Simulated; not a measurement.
## Energy of AlCu along a shift of atoms along one path

System: AlCu (R3m, 2 atoms in the cell).
Method: DFT r2SCAN, scalar-relativistic, plane waves, PAW, no spin polarisation.

The 8 runs differ only in the geometry, by a shift of atoms along one path in a fixed cell. The shift s is measured from run 5: Cu2 moves along the Cartesian direction (−0.58, −0.58, −0.58). The structure derives from a Materials Project entry.

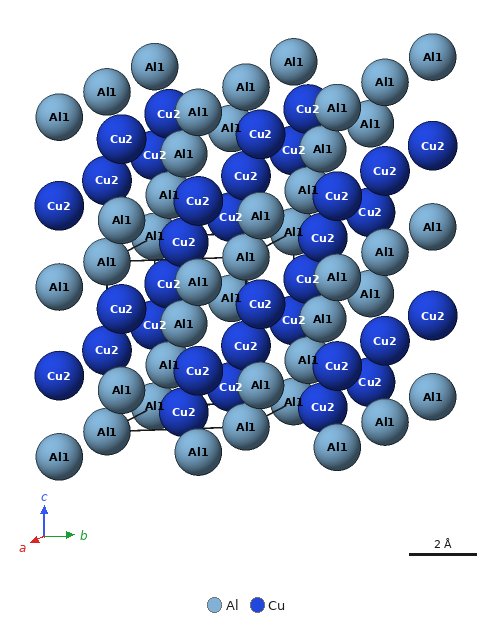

Figure 1. The structure of run 5 (spheres-only view of the cell 3 times as large as that of the calculation, set on its symmetry axes, repeated 2 × 2 × 2, seen slightly off an axis; atoms are numbered from 1 in the order of the input). An atom can appear more than once, as a periodic image.

### Input of run 5
```yaml
crystal:
  lattice:
    - [2.997509, 0.0, 0.0]
    - [0.0, 2.997509, 0.0]
    - [0.0, 0.0, 2.997509]
  atoms:
    - { symbol: Al, position: [0.0, 0.0, 0.0] }
    - { symbol: Cu, position: [0.4783313727, 0.4783313727, 0.4783313727] }
basis:
  ecutwfc: 500
kpoints:
  mp_grid: { grid: [16, 16, 16] }
hamiltonian:
  xc: r2scan
scf:
  occupations: { method: gaussian, width: 0.15 }
output:
  forces: true
  stress: true
  eigenvalues: true
```

Command:
```bash
dft run input.yaml --threads 1 --pin off --max-ram 2560MiB --backend cpu --events-out ev --progress --plain --runs-dir out
```

Lattice vectors (Å) and fractional positions of run 5:
```
   2.997509    0.000000    0.000000
   0.000000    2.997509    0.000000
   0.000000    0.000000    2.997509
Al  0.000000  0.000000  0.000000
Cu  0.478331  0.478331  0.478331
```

Run 4 differs from it as follows:
```diff
-    - { symbol: Cu, position: [0.4783313727, 0.4783313727, 0.4783313727] }
+    - { symbol: Cu, position: [0.4855542485, 0.4855542485, 0.4855542485] }
```

### Results, with one run withheld

| run | shift s of Cu2 (Å) | free energy per atom, from the lowest run given (meV) | pressure (GPa) | force along the path (eV/Å) |
| --- | --- | --- | --- | --- |
| 1 | −0.4125 | 98.35 | −0.59 | 1.469 |
| 2 | −0.2625 | 21.64 | −3.86 | 0.631 |
| 3 | −0.0750 | 0.00 | −4.84 | −0.150 |
| 4 | −0.0375 | ? | ? | ? |
| 5 | 0.0000 | 11.41 | −4.32 | −0.462 |
| 6 | 0.0750 | 35.14 | −3.26 | −0.812 |
| 7 | 0.1125 | 52.19 | −2.53 | −1.009 |
| 8 | 0.1500 | 73.11 | −1.64 | −1.227 |

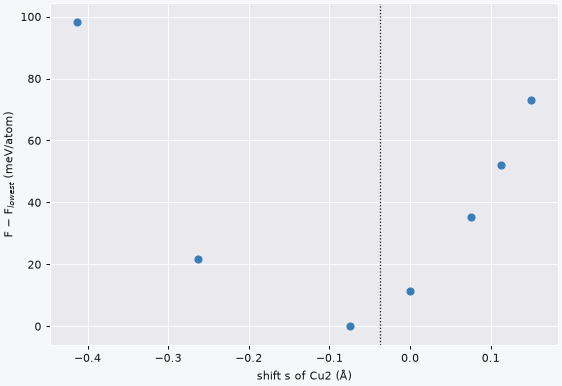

Figure 2. Free energy per atom of the runs given; the dotted line marks run 4.

What should run 4 give?

A cubic polynomial in the coordinate, fitted to the 7 runs given, misses them by at most 0.99 meV per atom. With x = s + 0.0589, it reads F = 0.64684 + 119.25 x + 1089.3 x² − 79.537 x³ (meV per atom). At run 4 it gives 3.70 meV per atom, and the run itself gives 4.24. The slope of the fit gives a force −dF/ds of −0.332 eV/Å along the path (summed over the atoms that move), and the printed forces give −0.303 eV/Å. The fit has its minimum at s = −0.1133 Å.

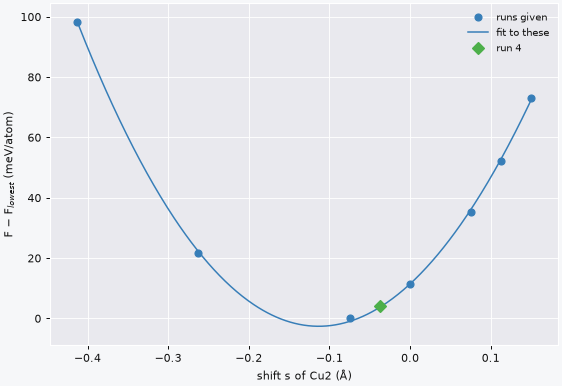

Figure 3. The fit and the withheld run.

### Output, shortened to warnings, some set-up lines, iterations and results (run 4)
```
Basis set: ecut = 500 eV, 691 PW (Γ), exchange–correlation on 96×96×96 points (64 copies of the dense FFT grid, shifted against one another)
Symmetry: 6 space group operations
k-points: 417 of 4096 (time reversal used)
Initial density: superposition of atomic densities (neutral atoms: chi_scale 0, normalization atom), corrected by the library's trained network
[...]
SCF iter   1: F=—  HF=-7171.973590 eV  |F-HF|=—  |Δ(HF+E_count)|=         —  Δρ=2.67e-2  dr2=1.34e-1  dr2_τ=5.97e-3  ethr=1.77e-3  ⟨swp⟩=4.1  Hψ=27924  notcnv=0
SCF iter   2: F=—  HF=-7171.978502 eV  |F-HF|=—  |Δ(HF+E_count)|=   4.91e-3  Δρ=1.65e-2  dr2=3.48e-2  dr2_τ=7.60e-4  ethr=6.09e-4  ⟨swp⟩=2.0  Hψ=13725  notcnv=0  defer=21
SCF iter   3: F=—  HF=-7171.962100 eV  |F-HF|=—  |Δ(HF+E_count)|=   1.64e-2  Δρ=2.46e-3  dr2=2.26e-3  dr2_τ=1.22e-5  ethr=1.58e-4  ⟨swp⟩=2.1  Hψ=10710  notcnv=0  defer=21
SCF iter   4: F=—  HF=-7171.961208 eV  |F-HF|=—  |Δ(HF+E_count)|=   8.92e-4  Δρ=1.09e-3  dr2=2.18e-4  dr2_τ=1.29e-6  ethr=1.03e-5  ⟨swp⟩=2.1  Hψ=9799  notcnv=0  defer=21
SCF iter   5: F=—  HF=-7171.961235 eV  |F-HF|=—  |Δ(HF+E_count)|=   2.64e-5  Δρ=1.64e-4  dr2=8.17e-6  dr2_τ=1.75e-7  ethr=9.89e-7  ⟨swp⟩=2.1  Hψ=8837  notcnv=0  defer=21
SCF iter   6: F=—  HF=-7171.961230 eV  |F-HF|=—  |Δ(HF+E_count)|=   5.02e-6  Δρ=9.20e-5  dr2=2.52e-6  dr2_τ=2.24e-8  ethr=3.72e-8  ⟨swp⟩=2.1  Hψ=9169  notcnv=0  defer=21
SCF iter   7: F=—  HF=-7171.961229 eV  |F-HF|=—  |Δ(HF+E_count)|=   2.76e-7  Δρ=2.77e-5  dr2=1.69e-7  dr2_τ=8.06e-10  ethr=1.14e-8  ⟨swp⟩=1.4  Hψ=6890  notcnv=0  defer=21
SCF iter   8: F=-7171.961229 eV  HF=-7171.961229 eV  |F-HF|=4.51e-9  |Δ(HF+E_count)|=   1.95e-8  Δρ=5.79e-6  dr2=6.08e-9  dr2_τ=4.36e-11  ethr=4.55e-10  ⟨swp⟩=4.2  Hψ=20206  …
SCF 1 converged in 8 iterations: F = -7171.961229 eV  dr2 = 6.08e-9
SCF converged after 8 iterations
Free energy (F): -7171.961229 eV
Harris-Foulkes:  -7171.961229 eV  (|F-HF|=4.51e-9)
Internal energy: -7171.954934 eV  (E = F + TS)
E sigma→0 (E₀):  -7171.958082 eV
Entropy (-TS):   -0.006296 eV (-3.148 meV/atom)
Fermi energy:    13.061522 eV
--- Per-component energies (eV) ---
  E_band       = -458.651009
  E_kinetic    = 323.360736
  E_local      = -5224.742837  (includes V_loc(G=0)·N_el)
  E_nonlocal   = 401.506519
  E_hartree    = 2339.140562
  E_xc         = -121.260070
  E_vxc        = -157.498724  (∫ρ·V_xc dr)
  E_paw        = -2148.819778  (= ΣΔE_a)
  E_vpaw       = -490.188737  (= ΣTr[D̂ρ^β])
  E_aug_tail   = 0.000150  (compensation charges beyond the density's cutoff)
  E_vtau       = 10.638269  (kinetic-family band-sum trace: ∫τ·v_τ [+ j·A + Jᵃ·Aᵃ] dr)
  E_ewald      = -2740.778999
  E_core_change = -0.361216  (= ΣΔE_core)
  E_smearing   = -0.006296  (= −TS)
  E_closure    = -0.000000  (closes the sum)
  Σ components = -7171.961229   (vs F -7171.961229, Δ=0.00e0)
--- Forces (eV/Å), atoms counted from 1 ---
  atom   1  Al    -0.17505501    -0.17505501    -0.17505501
  atom   2  Cu     0.17506428     0.17506428     0.17506428
  max |Σ_I F_I| component: 9.27e-6 eV/Å
--- Stress (GPa, compression-positive) ---
       -4.644091       0.211078       0.211078
        0.211078      -4.644091       0.211078
        0.211078       0.211078      -4.644091
  P = ⅓ Tr σ = -4.6441 GPa (-46.441 kbar)
```

Timing: 8 timed runs behind this (r2SCAN single point; inputs of 2 atoms) took 28 to 32 s of wall time each (median 29 s), on one thread of Arm Neoverse V2. The hosts were shared, so the times are rough. The program was a development build.
